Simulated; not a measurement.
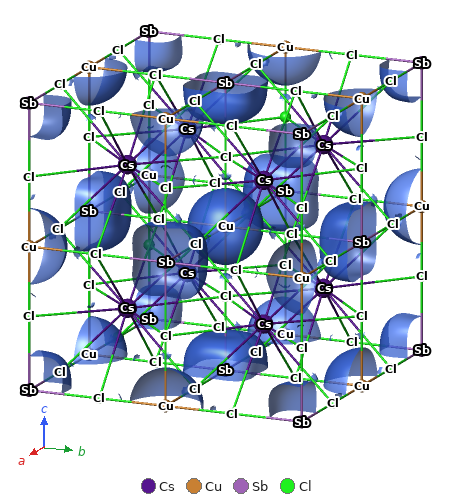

Figure. Cs2CuSbCl6. Where the extra electron sits when 1 electron is added to the 10-atom cell of the calculation (uniform compensating background, atoms fixed); the change of density for each carrier, counted positive where the carrier is: blue surfaces at +0.01, none at −0.01 1/Å³, in the conventional cell seen slightly off an axis (the regions close to the nuclei are left out). Cores are masked to 1.0 Å (Cs), 0.9 Å (Cu), 0.9 Å (Sb) and 0.7 Å (Cl).

Space group Fm-3m; the calculation finds a residual pressure of about −4 GPa at this fixed cell. The cell comes from a database of computed structures, not from a measurement.

All numbers below come from DFT LDA, scalar-relativistic, plane waves, PAW.

In a PAW calculation such maps are meaningful between the atoms, not at the nuclei.

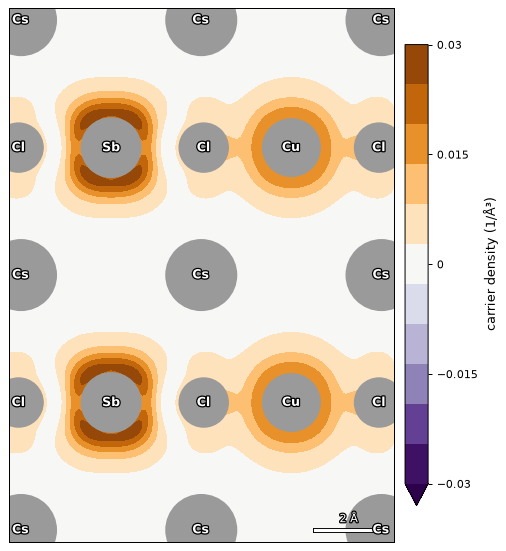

Also shown: a map on the (110) plane of the conventional cell, with grey discs over the atomic cores.

Describe the change of density.

Answer. Summed over atomic cells sized by the Bader volumes, the added electron divides as Cl about 60 %, Sb about 20 %, Cu about 10 % and Cs about 10 %; the most favoured element is Sb, which fills less than 10 % of the volume.
- Over the whole cell, outside the cores, it is densest 1.1 Å from an antimony nucleus.
- The counter-flow of charge adds up to under 0.1 e for each carrier.
- These are shares of the net change, screening included; the states that take the carrier can be more concentrated.
- This is very heavy doping, far beyond the dilute limit.

Run times: 55 s (electron) and 50 s (base cell), on 2 threads of Arm Neoverse N1, with other jobs on the host.
